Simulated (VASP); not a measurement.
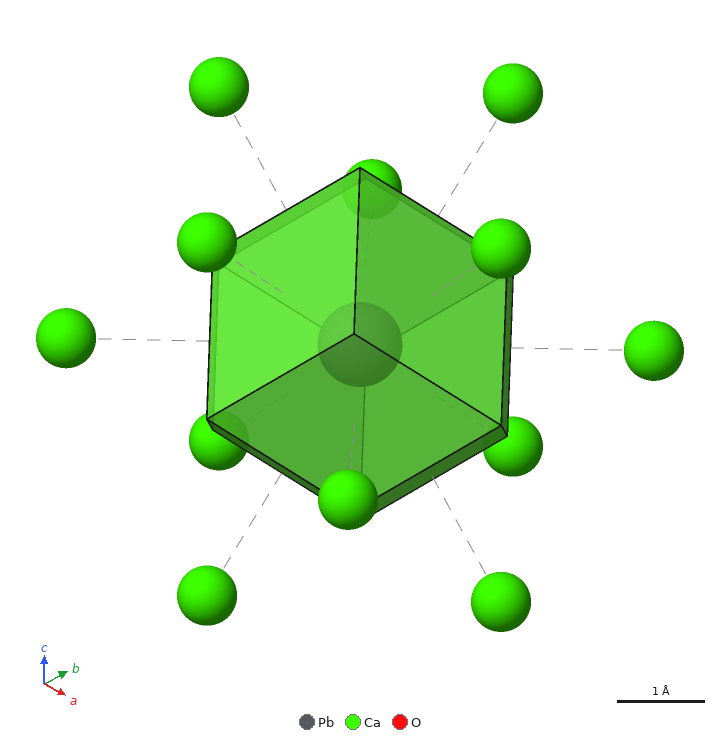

The polyhedron is the computed Voronoi (Dirichlet) cell of the central atom: each face lies in the plane that bisects the line to a neighbour. Central atom: Pb (1a) in Ca3PbO; faces take the colour of the neighbour behind them. Origin: coordinates from a relaxation with VASP Kohn-Sham DFT of a periodic cell, rev-vdW-DF2, VASP PAW PBE potentials, recommended (VASP 6.6.1).

Ca3PbO, space group Pm-3m (No. 221), a = 4.825 Å, b = 4.825 Å, c = 4.825 Å, α = 90.00°, β = 90.00°, γ = 90.00°

```tsv
site	Wyckoff	x	y	z
Pb	1a	0.0000	0.0000	0.0000
Ca	3c	0.5000	0.5000	0.0000
O	1b	0.5000	0.5000	0.5000
```

### What is the volume of this Voronoi cell?

28.1 Å³, against a mean of 22.5 Å³ per atom in this structure.

### Which neighbours share a face with the central atom?

12 Ca (100 % of the solid angle).

Cost: the rev-vdW-DF2 cell relaxation behind this (5 atoms in its input) needed 3 min (wall time) on one MPI rank of Intel Xeon 6975P-C (Granite Rapids). Command: `mpirun -np 1 vasp_std > vasp.out`. The host was shared with other jobs.
